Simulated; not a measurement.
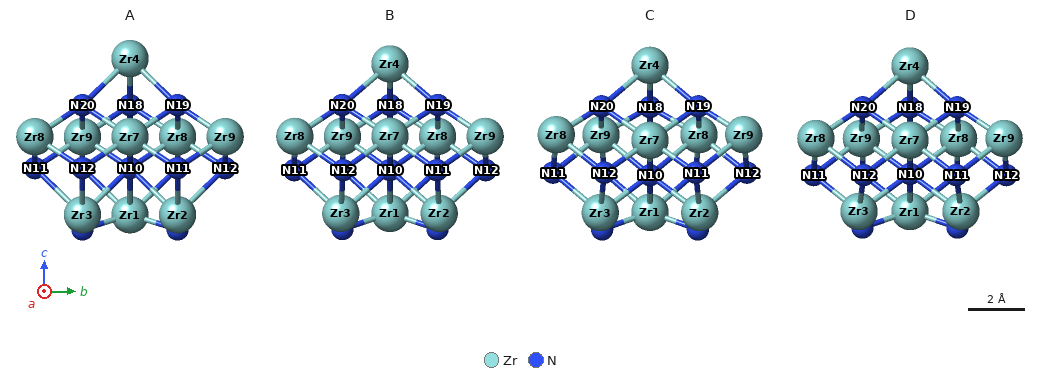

4 geometries from one relaxation of a defect cell of composition Zr₉N₁₁ (cell charge +3), in shuffled order. A ball-and-stick model of the atoms within 4.2 Å of the atom that moves most (axes of the conventional cell (2 times the calculation's cell)), seen along the a axis. Lengths and directions refer to the drawn axes.

Case: N vacancy, atoms relaxed.

Method: DFT PBE, scalar-relativistic, plane waves, PAW. Set-up: plane-wave cutoff 420 eV; k-point mesh 4 × 4 × 4; occupations gaussian; smearing width 0.05 eV; no spin polarisation; atoms relaxed in a fixed cell; force threshold 0.02 eV/Å; at most 50 steps.

> Order the frames from highest to lowest energy.

A, B, D, C. They are steps 0, 1, 2, 6, at +2.110 eV per cell of the calculation, +0.642 eV per cell of the calculation, +0.544 eV per cell of the calculation relative to the last. An N atom moves most: 0.29 Å along [1 0 −2]. Largest moves by element: N 0.29 Å, Zr 0.25 Å. The lattice vectors keep their values. Some distances before and after: Zr–Zr 3.447 → 3.793 Å, N–Zr 2.291 → 2.583 Å, Zr–Zr 3.442 → 3.663 Å, N–Zr 2.606 → 2.388 Å. Bond angles that change, for instance: Zr–N–Zr 82.7° → 97.8°, Zr–N–Zr 97.4° → 86.6°, Zr–N–Zr 169.5° → 179.6°. Over 5 accepted moves (6 points after the start) the energy falls by 2.110 eV per cell of the calculation. Largest force component: 3.4 eV/Å at the start, 0.019 eV/Å at the end. The line search rejected the trial step at point 5 of the run, counted from 0.

Limits of the set-up: the periodic images lie only 6.0 Å apart, so the values are limited by the cell's size; the cell is charged, on a uniform background, and energies carry no finite-size correction.

The PBE relaxation behind this (20 atoms in its input) took 2.2 min of wall time on 4 threads of Intel Xeon Platinum 8259CL (Skylake/Cascade Lake), with a peak memory of 1.2 GiB. Launch command: `dft run input.yaml --threads 4 --pin off --max-ram 9216MiB --backend cpu --events-out ev --progress --plain --runs-dir out`. The host was shared, and the program was a development build.
